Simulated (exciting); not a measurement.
## Energy of Rh along an even scaling of the cell

System: Rh (4 atoms in the cell).
Method: Kohn-Sham DFT of a periodic cell, PBEsol, all-electron LAPW+lo, shipped species files, no spin polarisation (exciting sodium).

The 7 runs differ only in the geometry, by an even scaling of the cell at fixed fractional positions. The structure derives from a Materials Project entry.

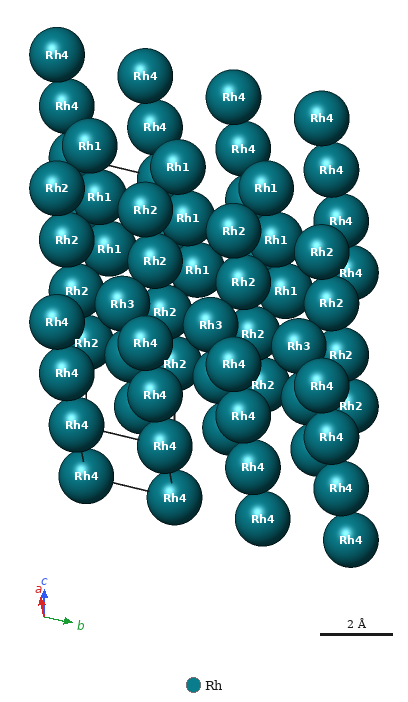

Figure 1. The structure of run 4 (spheres-only view of the cell of the calculation, repeated 3 × 3 × 1, seen at an oblique angle; atoms are numbered from 1 in the order of the input). An atom can appear more than once, as a periodic image.

**Input of run 4**
```
<input>
  <title>Rh</title>
  <structure speciespath="./" tshift="false">
    <crystal scale="1">
      <basevect>5.086660135660 0.000000000000 0.000000000000</basevect>
      <basevect>-2.543330067830 4.405176897966 0.000000000000</basevect>
      <basevect>0.000000000000 0.000000000000 16.625942970951</basevect>
    </crystal>
    <species speciesfile="Rh.xml" rmt="2.3">
      <atom coord="0.666666666700 0.333333333300 0.750000000000"/>
      <atom coord="0.000000000000 0.000000000000 0.500000000000"/>
      <atom coord="0.333333333300 0.666666666700 0.250000000000"/>
      <atom coord="0.000000000000 0.000000000000 0.000000000000"/>
    </species>
  </structure>
  <groundstate do="fromscratch" ngridk="11 11 3" rgkmax="9" gmaxvr="14" lmaxapw="10" lmaxmat="10" lmaxvr="8" xctype="GGA_PBE_SOL" stype="Fermi Dirac" swidth="0.00183747" nempty="30" ValenceRelativity="iora*" epsengy="1e-05" epspot="1e-05" maxscl="60" tforce="true" outputlevel="normal"/>
</input>
```

Command:
```bash
OMP_NUM_THREADS=1 exciting_smp
```

Run 3 has the same physical settings and fractional positions; its lattice vectors (Å) are:
```
   2.673679    0.000000    0.000000
  -1.336839    2.315474    0.000000
   0.000000    0.000000    8.739021
```

**Results, with one run withheld**

| run | volume per atom (Å³) | free energy per atom, from the lowest run given (meV) |
| --- | --- | --- |
| 1 | 12.973 | 20.83 |
| 2 | 13.249 | 2.55 |
| 3 | 13.525 | ? |
| 4 | 13.801 | 0.00 |
| 5 | 14.078 | 13.53 |
| 6 | 14.354 | 34.63 |
| 7 | 14.630 | 63.36 |

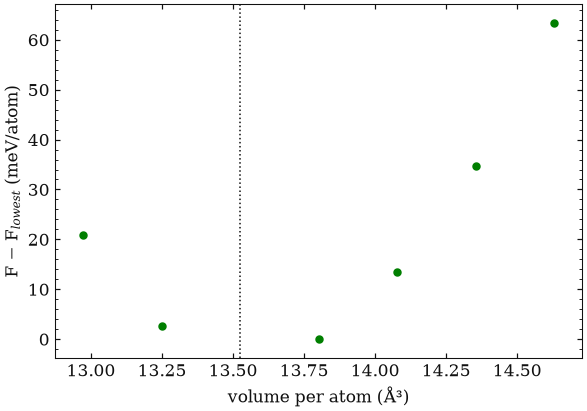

Figure 2. Free energy per atom of the runs given; the dotted line marks run 3.

Estimate the energy of run 3 from the others.

A cubic polynomial in V^(−2/3) (the Birch–Murnaghan form), fitted to the 6 runs given, misses them by at most 0.16 meV per atom. With x = V^(−2/3) − 0.17359 Å⁻², it reads F = 0.93453 − 4176.1 x + 8.8341e+05 x² + 2.8708e+06 x³ (meV per atom). At run 3 it gives −3.91 meV per atom, and the run itself gives −3.98. The fit has its minimum at 13.552 Å³ per atom, where V d²F/dV² gives 294 GPa. Cell shape and fractional positions are held, so this is the stiffness under even scaling; the relaxed bulk modulus wasn't computed.

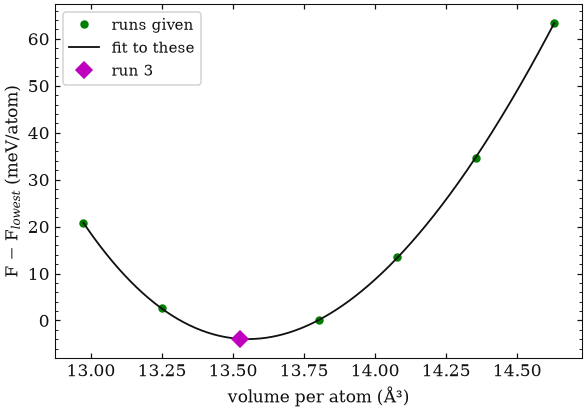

Figure 3. The fit and the withheld run.

**Some lines of the output (run 3)**
```
[...]
 DOS at Fermi energy (states/Ha/cell)       :       170.84995922
 Absolute change in total energy   (target) :  0.310927E-05  ( 0.100000E-04)
 Total energy                               :    -19131.64248143
 Fermi energy                               :         0.46017454
 DOS at Fermi energy (states/Ha/cell)       :       170.84988868
 Absolute change in total energy   (target) :  0.169906E-04  ( 0.100000E-04)
 Total energy                               :    -19131.64248564
 DOS at Fermi energy (states/Ha/cell)       :       170.84988804
 Absolute change in total energy   (target) :  0.421215E-05  ( 0.100000E-04)
 Total energy                               :    -19131.64248441
 DOS at Fermi energy (states/Ha/cell)       :       170.84988967
 Absolute change in total energy   (target) :  0.122851E-05  ( 0.100000E-04)
 Total energy                               :    -19131.64248473
 DOS at Fermi energy (states/Ha/cell)       :       170.84988849
```

Wall times with 4 atoms in the input: PBEsol single point, 2.3 min; PBEsol equation of state (6 runs), 1.9 to 2.7 min each. They ran on one thread of AMD EPYC 7R43 (Zen 3). The times give a sense of scale, and aren't a controlled comparison. The hosts were shared with other jobs.
